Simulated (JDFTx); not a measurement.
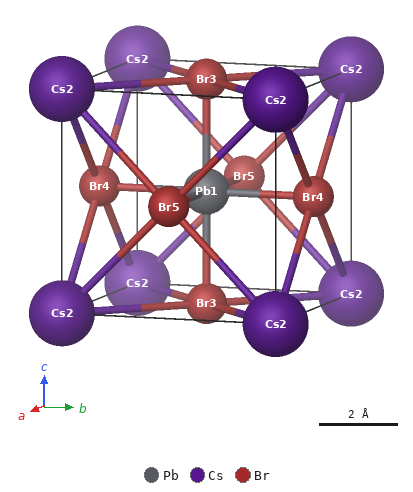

*The input geometry (ball-and-stick view of the cell of the calculation, seen slightly off an axis; atoms are numbered from 1 in the order of the input). An atom can appear more than once, as a periodic image.*

# CsPbBr$_{3}$: band-structure run

CsPbBr$_{3}$ (5 atoms in the cell), computed with Kohn-Sham DFT of a periodic cell, PBEsol, PseudoDojo-SR-PBEsol-0.4.1-standard, no spin polarisation (JDFTx 1.7.0 (patched build)).

The structure derives from an entry of the Crystallography Open Database.

The program's output:
```
*************** JDFTx 1.7.0 (patched build) ***************

Input parsed successfully to the following command list (including defaults):
[... the input with its defaults ...]

---------- Initializing the Grid ----------
R =
[      11.0927            0            0  ]
[            0      11.0927            0  ]
[            0            0      11.0927  ]
unit cell volume = 1364.93
G =
[   0.566426          0          0  ]
[          0   0.566426          0  ]
[          0          0   0.566426  ]
Minimum fftbox size, Smin = [  76  76  76  ]
Chosen fftbox size, S = [  80  80  80  ]

---------- Initializing tighter grid for wavefunction operations ----------
R =
[      11.0927            0            0  ]
[            0      11.0927            0  ]
[            0            0      11.0927  ]
unit cell volume = 1364.93
G =
[   0.566426          0          0  ]
[          0   0.566426          0  ]
[          0          0   0.566426  ]
Minimum fftbox size, Smin = [  56  56  56  ]
Chosen fftbox size, S = [  56  56  56  ]

---------- Exchange Correlation functional ----------
Initalized PBEsol GGA exchange.
Initalized PBEsol GGA correlation.

---------- Setting up pseudopotentials ----------
Width of ionic core gaussian charges (only for fluid interactions / plotting) set to 0

Reading pseudopotential file 'pseudo/Pb.upf':
  'Pb' pseudopotential, 'PBESOL' functional
  Generated using ONCVPSP code by D. R. Hamann
  14 valence electrons, 3 orbitals, 6 projectors, 1001 radial grid points, with lMax = 2
    5D    l: 2   occupation: 10.0   eigenvalue: -0.777665
    6S    l: 0   occupation:  2.0   eigenvalue: -0.444510
    6P    l: 1   occupation:  2.0   eigenvalue: -0.129233
  Core radius for overlap checks: 2.30 bohrs.

Reading pseudopotential file 'pseudo/Cs.upf':
  'Cs' pseudopotential, 'PBESOL' functional
  Generated using ONCVPSP code by D. R. Hamann
  9 valence electrons, 3 orbitals, 8 projectors, 1001 radial grid points, with lMax = 3
    5S    l: 0   occupation:  2.0   eigenvalue: -0.984456
    5P    l: 1   occupation:  6.0   eigenvalue: -0.497784
    6S    l: 0   occupation:  1.0   eigenvalue: -0.076577
  WARNING: large normalization error in atomic orbital 2s (integral: 0.963582).
  Core radius for overlap checks: 2.04 bohrs.

Reading pseudopotential file 'pseudo/Br.upf':
  'Br' pseudopotential, 'PBESOL' functional
  Generated using ONCVPSP code by D. R. Hamann
  7 valence electrons, 2 orbitals, 6 projectors, 1001 radial grid points, with lMax = 2
    4S    l: 0   occupation:  2.0   eigenvalue: -0.739906
    4P    l: 1   occupation:  5.0   eigenvalue: -0.288675
  Core radius for overlap checks: 1.88 bohrs.

Initialized 3 species with 5 total atoms.

Folded 50 k-points by 1x1x1 to 50 k-points.

---------- Setting up k-points, bands, fillings ----------
No reducable k-points.
Computing the number of bands and number of electrons
Calculating initial fillings.
nElectrons:  44.000000   nBands: 30   nStates: 50

----- Setting up reduced wavefunction bases (one per k-point) -----
average nbasis = 9664.400 , ideal nbasis = 9659.218

---------- Setting up ewald sum ----------
Optimum gaussian width for ewald sums = 3.384169 bohr.
Real space sum over 729 unit cells with max indices [  4  4  4  ]
Reciprocal space sum over 2197 terms with max indices [  6  6  6  ]

---------- Allocating electronic variables ----------
Reading n from file 'run.n' ... done
Initializing wave functions:  linear combination of atomic orbitals
Note: number of bands (30) exceeds available atomic orbitals (26)

----------- Band structure minimization -------------
Minimization will be done independently for each quantum number.

---- Minimization of quantum number:     0  [ +0.0000000 +0.0000000 +0.0000000 ]  0.040000000 ----
BandDavidson: Iter:   0  Eband: -0.027386494899404
BandDavidson: Iter:   1  Eband: -0.062277174179402  dEband: -3.489068e-02
BandDavidson: Iter:   2  Eband: -0.072922428046907  dEband: -1.064525e-02
BandDavidson: Iter:   3  Eband: -0.076737579697868  dEband: -3.815152e-03
[... 879 lines of inner loops ...]
BandDavidson: Iter:  14  Eband: -0.082460695934035  dEband: -1.225678e-06
BandDavidson: Iter:  15  Eband: -0.082461500867926  dEband: -8.049339e-07
BandDavidson: Converged (dEband<1.000000e-06)
	FillingsUpdate:  mu: +0.163119773  nElectrons: 44.000000

Dumping 'bands.eigStats' ...
	eMin: -0.647990 at state 21 ( [ +0.000000 +0.000000 +0.000000 ] spin 0 )
	HOMO: +0.139478 at state 49 ( [ +0.500000 +0.500000 +0.500000 ] spin 0 )
	mu  : +0.163120
	LUMO: +0.189221 at state 32 ( [ +0.500000 +0.500000 +0.500000 ] spin 0 )
	eMax: +0.375421 at state 32 ( [ +0.500000 +0.500000 +0.500000 ] spin 0 )
	HOMO-LUMO gap: +0.049743
	Optical gap  : +0.049743 at state 32 ( [ +0.500000 +0.500000 +0.500000 ] spin 0 )
Done!
```

This output came from the following input.

The input:
```
lattice Cubic 11.0926923516
coords-type Lattice
ion Pb     0.5000000000     0.5000000000     0.5000000000 1
ion Cs     0.0000000000     0.0000000000     0.0000000000 1
ion Br     0.5000000000     0.5000000000     0.0000000000 1
ion Br     0.5000000000     0.0000000000     0.5000000000 1
ion Br     0.0000000000     0.5000000000     0.5000000000 1

ion-species pseudo/Pb.upf
ion-species pseudo/Cs.upf
ion-species pseudo/Br.upf
elec-cutoff 28 224
elec-ex-corr gga-PBEsol
elec-smearing Fermi 0.0018374661
elec-n-bands 30
electronic-minimize nIterations 30 energyDiffThreshold 1e-06
davidson-band-ratio 1.3
forces-output-coords Cartesian
include path.kpoints
symmetries none
fix-electron-density run.$VAR

dump-name bands.$VAR
dump End Ecomponents EigStats BandEigs Kpoints Forces
```

File path.kpoints:
```
kpoint +0.0000000000 +0.0000000000 +0.0000000000 0.020000000000
kpoint +0.0000000000 +0.0833333333 +0.0000000000 0.020000000000
kpoint +0.0000000000 +0.1666666667 +0.0000000000 0.020000000000
kpoint +0.0000000000 +0.2500000000 +0.0000000000 0.020000000000
kpoint +0.0000000000 +0.3333333333 +0.0000000000 0.020000000000
kpoint +0.0000000000 +0.4166666667 +0.0000000000 0.020000000000
kpoint +0.0000000000 +0.5000000000 +0.0000000000 0.020000000000
kpoint +0.0833333333 +0.5000000000 +0.0000000000 0.020000000000
kpoint +0.1666666667 +0.5000000000 +0.0000000000 0.020000000000
kpoint +0.2500000000 +0.5000000000 +0.0000000000 0.020000000000
kpoint +0.3333333333 +0.5000000000 +0.0000000000 0.020000000000
kpoint +0.4166666667 +0.5000000000 +0.0000000000 0.020000000000
kpoint +0.5000000000 +0.5000000000 +0.0000000000 0.020000000000
kpoint +0.4444444444 +0.4444444444 +0.0000000000 0.020000000000
kpoint +0.3888888889 +0.3888888889 +0.0000000000 0.020000000000
kpoint +0.3333333333 +0.3333333333 +0.0000000000 0.020000000000
kpoint +0.2777777778 +0.2777777778 +0.0000000000 0.020000000000
kpoint +0.2222222222 +0.2222222222 +0.0000000000 0.020000000000
kpoint +0.1666666667 +0.1666666667 +0.0000000000 0.020000000000
kpoint +0.1111111111 +0.1111111111 +0.0000000000 0.020000000000
kpoint +0.0555555556 +0.0555555556 +0.0000000000 0.020000000000
kpoint +0.0000000000 +0.0000000000 +0.0000000000 0.020000000000
kpoint +0.0454545455 +0.0454545455 +0.0454545455 0.020000000000
kpoint +0.0909090909 +0.0909090909 +0.0909090909 0.020000000000
kpoint +0.1363636364 +0.1363636364 +0.1363636364 0.020000000000
kpoint +0.1818181818 +0.1818181818 +0.1818181818 0.020000000000
kpoint +0.2272727273 +0.2272727273 +0.2272727273 0.020000000000
kpoint +0.2727272727 +0.2727272727 +0.2727272727 0.020000000000
kpoint +0.3181818182 +0.3181818182 +0.3181818182 0.020000000000
kpoint +0.3636363636 +0.3636363636 +0.3636363636 0.020000000000
kpoint +0.4090909091 +0.4090909091 +0.4090909091 0.020000000000
kpoint +0.4545454545 +0.4545454545 +0.4545454545 0.020000000000
kpoint +0.5000000000 +0.5000000000 +0.5000000000 0.020000000000
kpoint +0.4500000000 +0.5000000000 +0.4500000000 0.020000000000
kpoint +0.4000000000 +0.5000000000 +0.4000000000 0.020000000000
kpoint +0.3500000000 +0.5000000000 +0.3500000000 0.020000000000
kpoint +0.3000000000 +0.5000000000 +0.3000000000 0.020000000000
kpoint +0.2500000000 +0.5000000000 +0.2500000000 0.020000000000
kpoint +0.2000000000 +0.5000000000 +0.2000000000 0.020000000000
kpoint +0.1500000000 +0.5000000000 +0.1500000000 0.020000000000
kpoint +0.1000000000 +0.5000000000 +0.1000000000 0.020000000000
kpoint +0.0500000000 +0.5000000000 +0.0500000000 0.020000000000
kpoint +0.0000000000 +0.5000000000 +0.0000000000 0.020000000000
kpoint +0.5000000000 +0.5000000000 +0.0000000000 0.020000000000
kpoint +0.5000000000 +0.5000000000 +0.0833333333 0.020000000000
kpoint +0.5000000000 +0.5000000000 +0.1666666667 0.020000000000
kpoint +0.5000000000 +0.5000000000 +0.2500000000 0.020000000000
kpoint +0.5000000000 +0.5000000000 +0.3333333333 0.020000000000
kpoint +0.5000000000 +0.5000000000 +0.4166666667 0.020000000000
kpoint +0.5000000000 +0.5000000000 +0.5000000000 0.020000000000
```

Launch command:
```bash
jdftx -c 1 -i bands.in -o bands.out
```

Summary:

| quantity | value |
| --- | --- |
| outcome | converged |
| space group (tolerance 0.01 Å) | Pm-3m (221) |
| electrons treated | 44 |
| gap on the band path | 1.35 eV |
| hardware | 1 thread of Intel Xeon @ 2.50GHz (Skylake/Cascade Lake), 189 GiB of memory available, shared host |
| wall time | 7.4 min |
| peak memory | 0.34 GiB |

Notes on the run: WARNING: large normalization error in atomic orbital 2s (integral: 0.963582). Points of doubt noted for this run: coarse mesh. Spin–orbit coupling is left out, which matters for Pb. The k-point mesh may be coarse for a cell of this size, so the results may not be converged.
